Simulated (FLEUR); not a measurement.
**A series of single points on Er**

System: Er (2 atoms in the cell).
Method: Kohn-Sham DFT of a periodic cell, PBE, all-electron, spin-polarised (FLEUR MaX-R8.1 (later development tree)).

The 7 runs differ only in the geometry, by an even scaling of the cell at fixed fractional positions. The structure derives from an entry of the Crystallography Open Database.

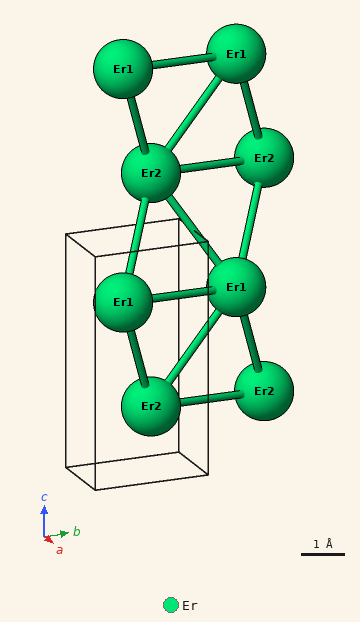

Figure 1. The structure of run 4 (ball-and-stick view of the cell of the calculation, repeated 1 × 2 × 2, seen slightly off an axis; atoms are numbered from 1 in the order of the input).

**Input of run 4**
```
<?xml version="1.0" encoding="UTF-8" standalone="no"?>
<fleurInput fleurInputVersion="0.39">
   <comment>
      Er                                                                                                  
   </comment>
   <calculationSetup>
      <cutoffs Kmax="4.1" Gmax="12.7" GmaxXC="12.7" numbands="0"/>
      <scfLoop itmax="60" minDistance="0.00001" maxIterBroyd="15" imix="Anderson" alpha="0.05" precondParam="0.0" spinf="2.0" sdNocoIR="T"/>
      <coreElectrons ctail="T" frcor="F" kcrel="0" coretail_lmax="0"/>
      <xcFunctional name="pbe" relativisticCorrections="F"/>
      <magnetism jspins="2"/>
      <soc l_soc="F" theta="0.0" phi="0.0" spav="F"/>
      <expertModes spex="0" secvar="F"/>
      <geometryOptimization l_f="T" forcealpha="1.0" forcemix="BFGS" epsdisp="0.0005" epsforce="0.0002"/>
      <ldaU l_linMix="F" mixParam="0.05" spinf="1.0"/>
   </calculationSetup>
   <cell>
      <bzIntegration valenceElectrons="44.0" mode="hist" fermiSmearingEnergy="0.00183747">
         <kPointListSelection listName="default-1"/>
         <!-- k-points included here -->
         <xi:include xmlns:xi="http://www.w3.org/2001/XInclude" href="kpts.xml"> </xi:include>
      </bzIntegration>
      <!-- symmetry operations included here -->
      <xi:include xmlns:xi="http://www.w3.org/2001/XInclude" href="sym.xml"> </xi:include>
      <bulkLattice scale="1.0">
         <bravaisMatrix>
            <row-1>    6.7251573322264804     0.0000000000000000     0.0000000000000000</row-1>
            <row-2>   -3.3625786661132402     5.8241570941778775     0.0000000000000000</row-2>
            <row-3>    0.0000000000000000     0.0000000000000000    10.5586557485900396</row-3>
         </bravaisMatrix>
      </bulkLattice>
   </cell>
   <atomSpecies>
      <species name="Erbium (Er3.000" element="Er" atomicNumber="68">
         <mtSphere radius="2.66" gridPoints="879" logIncrement="0.015"/>
         <atomicCutoffs lmax="11" lnonsphr="8"/>
         <electronConfig flipSpins="F">
            <coreConfig>(1s1/2) (2s1/2) (2p1/2) (2p3/2) (3s1/2) (3p1/2) (3p3/2) (4s1/2) (3d3/2) (3d5/2) (4p1/2) (4p3/2) (4d3/2) (4d5/2)</coreConfig>
            <valenceConfig>(5s1/2) (5p1/2) (5p3/2) (6s1/2) (4f5/2) (4f7/2)</valenceConfig>
            <stateOccupation state="(4f5/2)" spinUp="3.0" spinDown="2.1428571428571"/>
            <stateOccupation state="(4f7/2)" spinUp="4.0" spinDown="2.8571428571429"/>
         </electronConfig>
         <energyParameters s="6" p="5" d="5" f="4"/>
         <lo type="SCLO" l="0" n="5" eDeriv="0"/>
         <lo type="HELO" l="1" n="6" eDeriv="0"/>
         <lo type="HELO" l="1" n="6" eDeriv="1"/>
         <lo type="SCLO" l="2" n="5" eDeriv="2"/>
         <lo type="SCLO" l="3" n="4" eDeriv="2"/>
      </species>
   </atomSpecies>
   <atomGroups>
      <atomGroup species="Erbium (Er3.000">
         <relPos label="                   1">-1.000/3.000 1.000/3.000 -1.000/4.000</relPos>
         <relPos label="                   2">1.000/3.000 -1.000/3.000 1.000/4.000</relPos>
         <force calculate="T" relaxXYZ="TTT"/>
      </atomGroup>
   </atomGroups>
   <output dos="F" band="F" slice="F">
      <checks vchk="F" cdinf="F"/>
      <bandDOS minEnergy="-.5*Htr" maxEnergy="0.5*Htr" sigma="0.015" storeEVData="T"/>
      <vacuumDOS vacdos="F" integ="F" star="F" nstars="0" locx1="0.0" locy1="0.0" locx2="0.0" locy2="0.0" nstm="0" tworkf="0.0"/>
      <unfoldingBand unfoldBand="F" supercellX="1" supercellY="1" supercellZ="1"/>
      <plotting iplot="0" polar="F">
         <plot TwoD="T" vec1="  1.0  0.0  0.0" vec2="  0.0  1.0  0.0" vec3="  0.0  0.0  1.0" zero="  0.0  0.0  0.0" file="plot"/>
      </plotting>
      <chargeDensitySlicing numkpt="0" minEigenval="0.0" maxEigenval="0.0" nnne="0" pallst="F"/>
      <specialOutput eonly="F"/>
      <moessbauerParams electricFieldGradient="T" isomerShift="T" coreHyperfine="T" valenceHyperfine="T"/>
      <magneticCircularDichroism mcd="F" energyLo="-10.0" energyUp="0.0"/>
   </output>
  <!-- We include the file relax.xml here to enable relaxations (see documentation) -->
  <xi:include xmlns:xi="http://www.w3.org/2001/XInclude" href="relax.xml"> <xi:fallback/> </xi:include>
</fleurInput>
```

Command:
```bash
inpgen -f crystal.txt -profile fastHighL; fleur_MPI
```

Run 6 has the same physical settings and fractional positions; its lattice vectors (Å) are:
```
   3.605632    0.000000    0.000000
  -1.802816    3.122569    0.000000
   0.000000    0.000000    5.660927
```

**Results, with one run withheld**

| run | volume per atom (Å³) | free energy per atom, from the lowest run given (meV) |
| --- | --- | --- |
| 1 | 28.804 | 50.03 |
| 2 | 29.416 | 36.07 |
| 3 | 30.029 | 24.69 |
| 4 | 30.642 | 15.51 |
| 5 | 31.255 | 8.50 |
| 6 | 31.868 | ? |
| 7 | 32.481 | 0.00 |

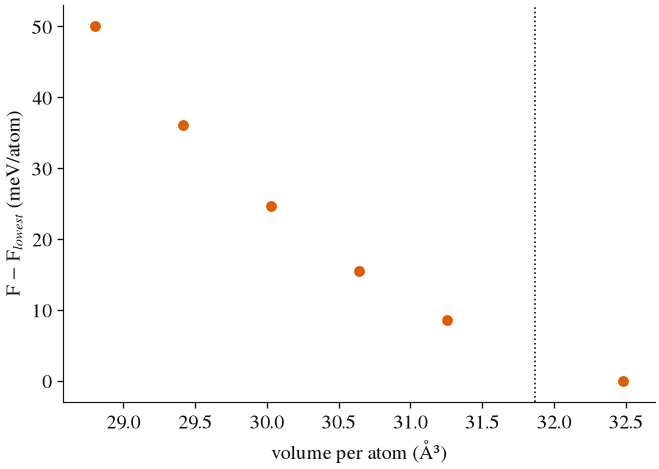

Figure 2. Free energy per atom of the runs given; the dotted line marks run 6.

Fit the runs given and predict run 6.

A cubic polynomial in V^(−2/3) (the Birch–Murnaghan form), fitted to the 6 runs given, misses them by at most 0.03 meV per atom. With x = V^(−2/3) − 0.10267 Å⁻², it reads F = 18.912 + 6448.8 x + 4.9212e+05 x² − 2.0519e+05 x³ (meV per atom). At run 6 it gives 3.38 meV per atom, and the run itself gives 3.36. The fit has no minimum inside this range.

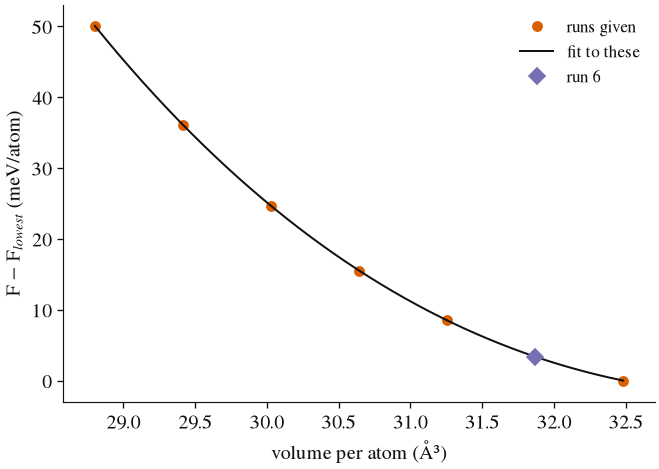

Figure 3. The fit and the withheld run.

**Output (run 6)**
```
Welcome to FLEUR        (www.flapw.de)
      MaX-Release 8.1          (www.max-centre.eu)

 ========== k-point set info ==========
 Selected k-point list: default-1
 k-point list type: mesh
 9 x 9 x 5
 Number of k points: 36

 ------------Calculation Setup---------------------------
 Number of MPI-tasks      :            1
 Number of PE/node        :            1
 Number of OMP-threads    :            1
 Most efficient MPI parallelization for:
           1           2           3           4           6           9          12          18          36
 Additional eigenvalue parallelization possible
 Number of basis functions:          593
 Approximate size of matrices (H+S) per k-point:         0.005 GB
 --------------------------------------------------------

 Iteration:     1   Distance:     109.32760299 me/bohr^3

 Iteration:     2   Distance:      21.13749366 me/bohr^3

 Iteration:     3   Distance:      10.72414605 me/bohr^3

 Iteration:     4   Distance:       8.89067653 me/bohr^3

 Iteration:     5   Distance:       7.54513863 me/bohr^3

 Iteration:     6   Distance:       7.69300777 me/bohr^3

 Iteration:     7   Distance:       2.40401059 me/bohr^3

 Iteration:     8   Distance:       4.82272098 me/bohr^3

 Iteration:     9   Distance:       1.68984640 me/bohr^3

 Iteration:    10   Distance:       0.62706781 me/bohr^3

 Iteration:    11   Distance:       0.47024703 me/bohr^3

 Iteration:    12   Distance:       0.47892137 me/bohr^3

 Iteration:    13   Distance:       0.34312341 me/bohr^3

 Iteration:    14   Distance:       0.89199237 me/bohr^3

 Iteration:    15   Distance:       0.68293987 me/bohr^3

 Iteration:    16   Distance:       0.76871820 me/bohr^3

 Iteration:    17   Distance:       0.45364721 me/bohr^3

 Iteration:    18   Distance:       0.16942302 me/bohr^3

 Iteration:    19   Distance:       0.06486365 me/bohr^3

 Iteration:    20   Distance:       0.05611623 me/bohr^3

 Iteration:    21   Distance:       0.05190665 me/bohr^3

 Iteration:    22   Distance:       0.06311466 me/bohr^3

 Iteration:    23   Distance:       0.04239918 me/bohr^3

 Iteration:    24   Distance:       0.04676108 me/bohr^3

 Iteration:    25   Distance:       0.01932703 me/bohr^3

 Iteration:    26   Distance:       0.01543849 me/bohr^3

 Iteration:    27   Distance:       0.00736452 me/bohr^3

 Iteration:    28   Distance:       0.00422453 me/bohr^3

 Iteration:    29   Distance:       0.00140681 me/bohr^3

 Iteration:    30   Distance:       0.00150479 me/bohr^3

 Iteration:    31   Distance:       0.00126880 me/bohr^3

 Iteration:    32   Distance:       0.00097228 me/bohr^3

 Iteration:    33   Distance:       0.00092310 me/bohr^3

 Iteration:    34   Distance:       0.00040423 me/bohr^3

 Iteration:    35   Distance:       0.00029465 me/bohr^3

 Iteration:    36   Distance:       0.00004754 me/bohr^3

 Iteration:    37   Distance:       0.00008727 me/bohr^3

 Iteration:    38   Distance:       0.00002818 me/bohr^3

 Iteration:    39   Distance:       0.00001510 me/bohr^3

 Iteration:    40   Distance:       0.00000815 me/bohr^3

 ********************************************************************
 Run finished successfully
 Stop message:
   all done
 ********************************************************************
```

Wall-clock times with 2 atoms in the input: PBE equation of state (6 runs), 7.1 to 8.7 min each; PBE single point, 13 min. They ran on one thread of Arm Neoverse N1. Each time covers all that its run computed. The hosts were shared with other jobs, which can slow a run.
